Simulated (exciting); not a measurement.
**A series of single points on Bi**

System: Bi (Im-3m, 1 atom in the cell).
Method: Kohn-Sham DFT of a periodic cell, PBEsol, all-electron LAPW+lo, shipped species files, no spin polarisation (exciting sodium).

The 7 runs differ only in the geometry, by an even scaling of the cell at fixed fractional positions. The structure derives from a Materials Project entry.

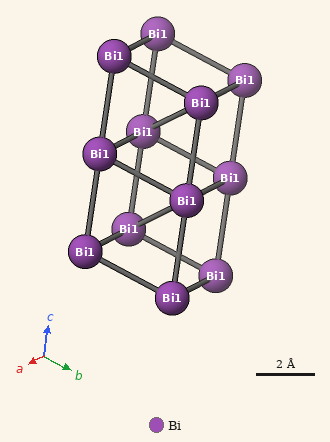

Figure 1. The structure of run 4 (ball-and-stick view of the cell of the calculation, repeated 1 × 1 × 2, seen slightly off an axis; atoms are numbered from 1 in the order of the input).

### Input of run 4
```
<input>
  <title>Bi</title>
  <structure speciespath="./" tshift="false">
    <crystal scale="1">
      <basevect>-3.744361040074 3.744361040074 3.744361040074</basevect>
      <basevect>3.744361040074 -3.744361040074 3.744361040074</basevect>
      <basevect>3.744361040074 3.744361040074 -3.744361040074</basevect>
    </crystal>
    <species speciesfile="Bi.xml" rmt="2.3">
      <atom coord="0.000000000000 0.000000000000 0.000000000000"/>
    </species>
  </structure>
  <groundstate do="fromscratch" ngridk="9 9 9" rgkmax="9" gmaxvr="14" lmaxapw="10" lmaxmat="10" lmaxvr="8" xctype="GGA_PBE_SOL" stype="Fermi Dirac" swidth="0.00183747" nempty="8" ValenceRelativity="iora*" epsengy="1e-05" epspot="1e-05" maxscl="60" tforce="true" outputlevel="normal"/>
</input>
```

Command:
```bash
OMP_NUM_THREADS=1 exciting_smp
```

Run 2 has the same physical settings and fractional positions; its lattice vectors (Å) are:
```
  -1.954651    1.954651    1.954651
   1.954651   -1.954651    1.954651
   1.954651    1.954651   -1.954651
```

### Results, with one run withheld

```tsv
run	volume per atom (Å³)	free energy per atom, from the lowest run given (meV)
1	29.250	3.03
2	29.872	?
3	30.495	0.00
4	31.117	5.88
5	31.739	14.94
6	32.362	28.08
7	32.984	44.66
```

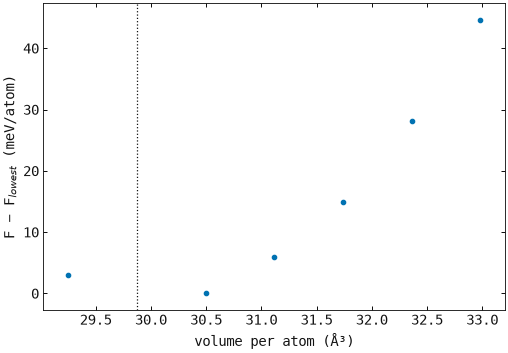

Figure 2. Free energy per atom of the runs given; the dotted line marks run 2.

Fit the runs given and predict run 2.

A cubic polynomial in V^(−2/3) (the Birch–Murnaghan form), fitted to the 6 runs given, misses them by at most 0.29 meV per atom. With x = V^(−2/3) − 0.10072 Å⁻², it reads F = 7.754 − 6411.3 x + 1.1788e+06 x² − 2.7588e+06 x³ (meV per atom). At run 2 it gives −0.83 meV per atom, and the run itself gives −1.06. The fit has its minimum at 30.047 Å³ per atom, where V d²F/dV² gives 58.7 GPa: the bulk modulus at this level, since symmetry fixes the shape and the positions.

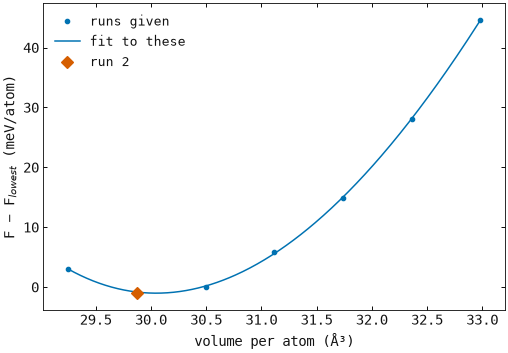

Figure 3. The fit and the withheld run.

### Some lines of the output (run 2)
```
[...]
 Absolute change in total energy   (target) :  0.133410E-02  ( 0.100000E-04)
 Total energy                               :    -21575.83394199
 Fermi energy                               :         0.30616809
 DOS at Fermi energy (states/Ha/cell)       :        15.79339973
 Absolute change in total energy   (target) :  0.519491E-04  ( 0.100000E-04)
 Total energy                               :    -21575.83393685
 Fermi energy                               :         0.30616808
 DOS at Fermi energy (states/Ha/cell)       :        15.79339693
 Absolute change in total energy   (target) :  0.513597E-05  ( 0.100000E-04)
 Total energy                               :    -21575.83394060
 DOS at Fermi energy (states/Ha/cell)       :        15.79339620
 Absolute change in total energy   (target) :  0.374896E-05  ( 0.100000E-04)
 Total energy                               :    -21575.83393833
 DOS at Fermi energy (states/Ha/cell)       :        15.79339752
```

Notes: Spin–orbit coupling is left out, which matters for Bi.

Wall time of the runs: PBEsol single point, 45 s; PBEsol equation of state (6 runs), 35 to 47 s each. They ran on one thread of Intel Xeon at 2.5 GHz (Skylake/Cascade Lake). This isn't a like-for-like benchmark. The hosts were shared with other jobs.
